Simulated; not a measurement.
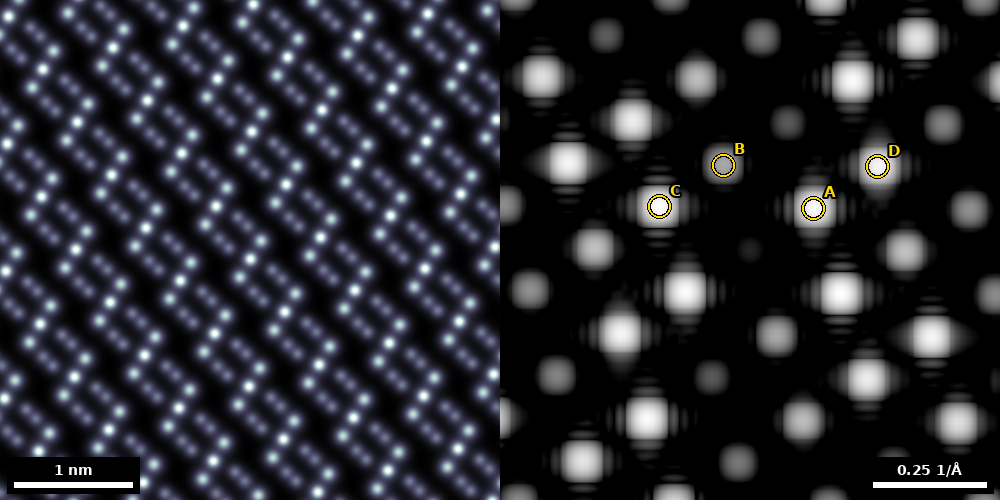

Integrated-DPC-like image of a crystal. Simulated as the projected potential of neutral atoms (B = 0.5 Å²) blurred by a 0.59 Å probe, the thin-sample limit of integrated differential phase contrast. The display is stretched by a gamma of 0.8; percentages refer to the linear signal.

The right panel is the modulus of the image's Fourier transform on a logarithmic scale.

### Which lattice spacings do the marked spots stand for, and what angle do A and B enclose?

A: 5.9 Å, B: 5.1 Å, C: 4.5 Å, D: 3.0 Å; A and B enclose about 74°.

The crystal is CoC2S2N2 (C2/m, No. 12) along [010]; the spots are (0 0 -1), (-2 0 0), (-2 0 1) and (0 0 -2). Structure: the input geometry of an electronic-structure calculation (not necessarily at equilibrium).

The run behind this (7 atoms in its input) needed 12 s on 2 threads (processor not recorded). The program was a development build.
